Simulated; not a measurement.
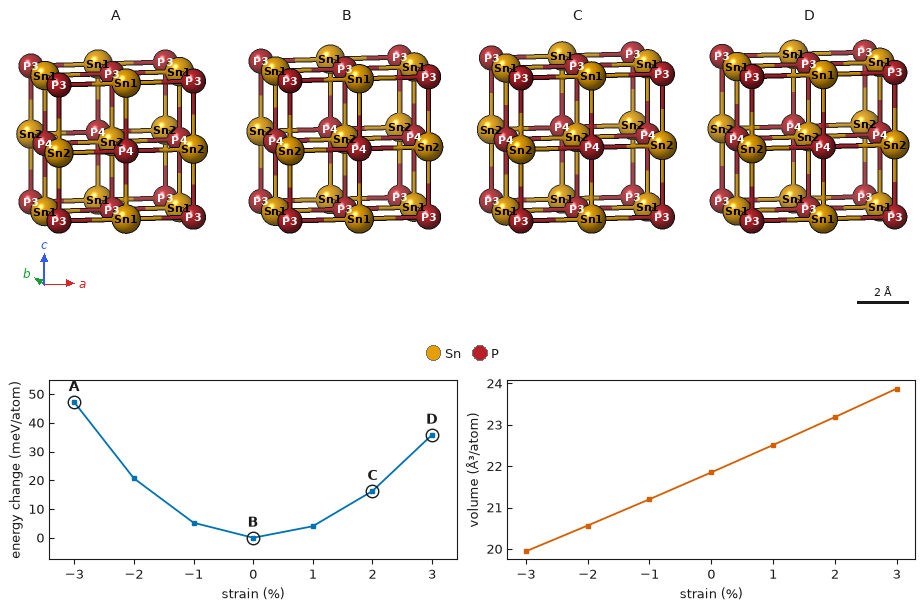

Members of a series of calculations on crystalline SnP (set up in Fm-3m), marked on the first curve. A ball-and-stick model of the conventional cell (2 times the calculation's cell), seen slightly off an axis. Lengths and directions refer to the drawn axes.

Level of theory: DFT PBE, scalar-relativistic, plane waves, PAW. Set-up: plane-wave cutoff 420 eV; k-point mesh 10 × 10 × 8; occupations gaussian; smearing width 0.1 eV; no spin polarisation.

> Which kind of strain is it, and how does the structure respond?

Equal strain along all axes, cell held, atoms relaxed. A (strain −3.0 %): energy change 47.2 meV/atom, volume 19.94 Å³ per atom. B (strain 0.0 %): energy change 0.0 meV/atom, volume 21.85 Å³ per atom. C (strain 2.0 %): energy change 16.3 meV/atom, volume 23.19 Å³ per atom. D (strain 3.0 %): energy change 35.8 meV/atom, volume 23.88 Å³ per atom. The rest compares A with D. Cell: a = b = c 5.424 → 5.759 Å (+6.2 %). Volume +19.7 %. Some distances before and after: P–Sn 2.712 → 2.880 Å.

Run times: 7 of the runs behind this (PBE single point; inputs of 4 atoms) took 9.9 to 15 s of wall time each (median 11 s), on one thread (processor not recorded). The program was a development build.
